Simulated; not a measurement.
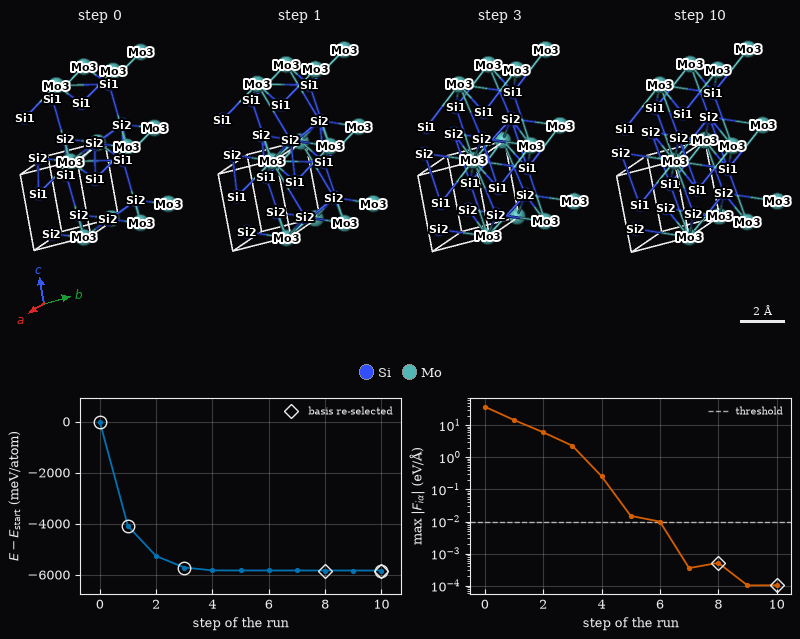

Frames of a relaxation of crystalline Si$_{2}$Mo (set up in P1), marked on the history of the run. A ball-and-stick model of the cell of the calculation, reduced to other axes, repeated 2 × 2 × 2 with one cell outlined, seen slightly off an axis. Lengths and directions refer to the drawn axes.

Case: all atoms moved at random, sigma 0.4 Å for each component, cell strained at random, sigma 0.03; relaxed back.

The calculation used DFT PBE, scalar-relativistic, plane waves, PAW. Set-up: plane-wave cutoff 420 eV; k-point mesh 14 × 14 × 14; occupations gaussian; smearing width 0.15 eV; no spin polarisation; cell and atoms relaxed; force threshold 0.01 eV/Å; at most 80 steps.

**Describe the path.**

Si2 moves most relative to the cell: 0.68 Å along [0 −3 2]. Largest moves by element: Si 0.68 Å, Mo 0.34 Å. The volume changes by +12.8 %, with a 2.939 → 3.217 Å (+9.4 %), b 3.152 → 3.217 Å (+2.1 %), c 4.443 → 4.547 Å (+2.3 %), α 69.5° → 69.3°, β 70.8° → 69.3°. Among the contacts that change: Si1–Si2 3.069 → 4.134 Å, Si2–Mo3 1.644 → 2.619 Å, Si1–Si2 (another image) 1.711 → 2.596 Å, Si1–Si2 (another image) 3.502 → 2.640 Å. New near contacts form, among them: Si2–Mo3 (3.24 → 2.64 Å). Bond angles that change, for instance: Mo3–Si2–Mo3 102.3° → 75.8°, Si2–Si1–Mo3 86.5° → 60.3°, Si2–Si1–Mo3 81.3° → 60.3°. The space group (tolerance 0.01 Å) goes from P1 (No. 1) to I4/mmm (No. 139). Over 8 accepted moves (10 points after the start) the energy falls by 5833 meV per atom. The largest force component goes from 38 to 0.0001 eV/Å. The pressure goes from 182.08 to 0.00 GPa. The SCF was repeated twice at an unchanged geometry on a basis and grid sized afresh for the cell, which shifted the energy by 0.8 meV per atom at most. Energy changes below include the shifts from bases selected anew. From step 0 to 1: Si2 moves most (0.20 Å), volume +7.3 %, energy −4090 meV per atom. From step 1 to 3: Si2 moves most (0.38 Å), volume +0.4 %, energy −1625 meV per atom. From step 3 to 10: Si2 moves most (0.13 Å), volume +4.7 %, energy −117 meV per atom.

```
step  E − E(0), meV/atom  largest force component, eV/Å  pressure, GPa  volume, Å³/atom                      note
   0                0.00                        37.9297         182.08           12.033                          
   1            -4090.31                        14.5987          66.50           12.914                          
   2            -5267.71                         6.0670          28.94           13.081                          
   3            -5715.51                         2.3069          14.90           12.970                          
   4            -5828.17                         0.2602           3.05           13.364                          
   5            -5831.81                         0.0151          -0.09           13.583                          
   6            -5831.85                         0.0100          -0.08           13.581                          
   7            -5831.87                         0.0004           0.00           13.576                          
   8            -5832.65                         0.0005           0.04           13.576  same geometry, new basis
   9            -5832.65                         0.0001           0.00           13.579                          
  10            -5832.65                         0.0001           0.00           13.579  same geometry, new basis
```

Time and hardware: the PBE cell relaxation behind this (3 atoms in its input) took 5.4 min of wall time on 2 threads of Intel Xeon Platinum 8375C (Ice Lake), with a peak memory of 1.3 GiB. Launch command: `dft run input.yaml --threads 2 --pin off --max-ram 5120MiB --backend cpu --events-out ev --progress --plain --runs-dir out`. The host was shared, so the time is rough. The program was a development build.
